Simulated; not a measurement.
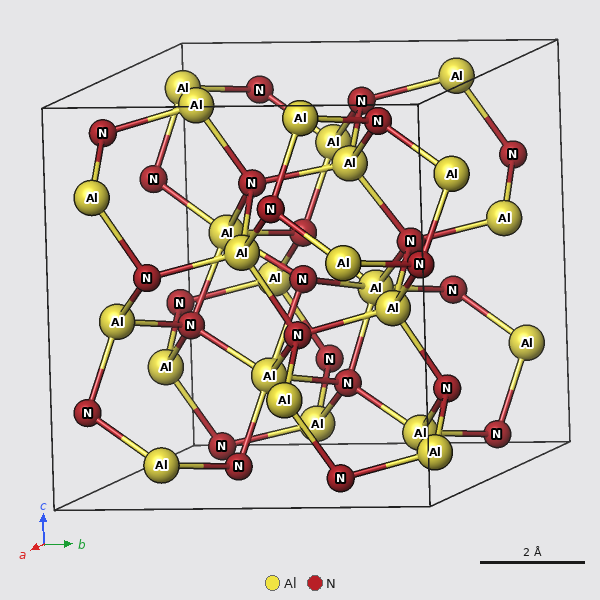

We look at a ball-and-stick model of the crystal slightly off an axis. The supercell is outlined; an atom on or near a face, edge or corner is repeated at each equivalent position. The host is AlN, in a cell of 48 sites, and the cell is neutral.

What kind of defect was put in?

An interstitial nitrogen atom. It is bonded to three Al in a trigonal pyramidal arrangement at about 2.0 Å.

Computed with DFT PBE, scalar-relativistic, plane waves, PAW. Settings: cutoff 420 eV, a 1×1×1 k-point grid, Gaussian smearing of 0.01 eV, collinear spins.

Does the cell have a net magnetic moment?

Yes, a net moment of 3.0 μB per cell in this solution.

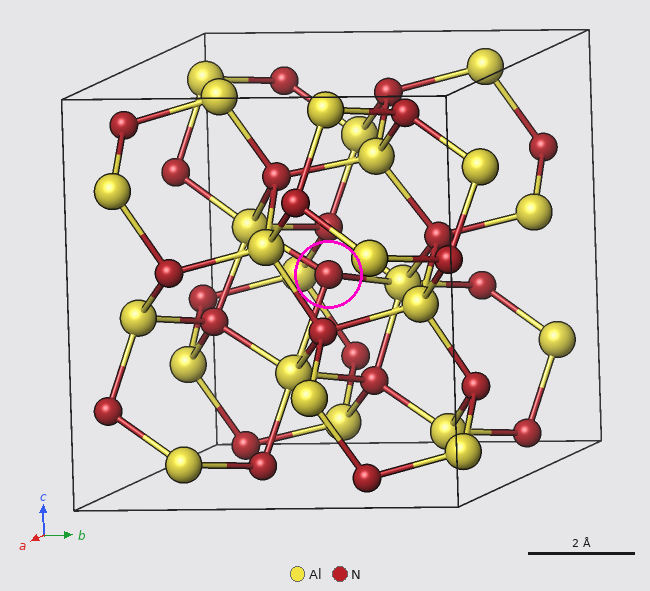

The same cell with a ring at the defect's site.

The atoms were relaxed in the host's cell with DFT PBE, scalar-relativistic, plane waves, PAW.

The PBE relaxation behind this (49 atoms in its input) needed 23 s of wall time on 4 threads of Arm Neoverse V2, with a peak memory of 0.74 GiB. The machine was shared, so the time is rough. The program was a development build.
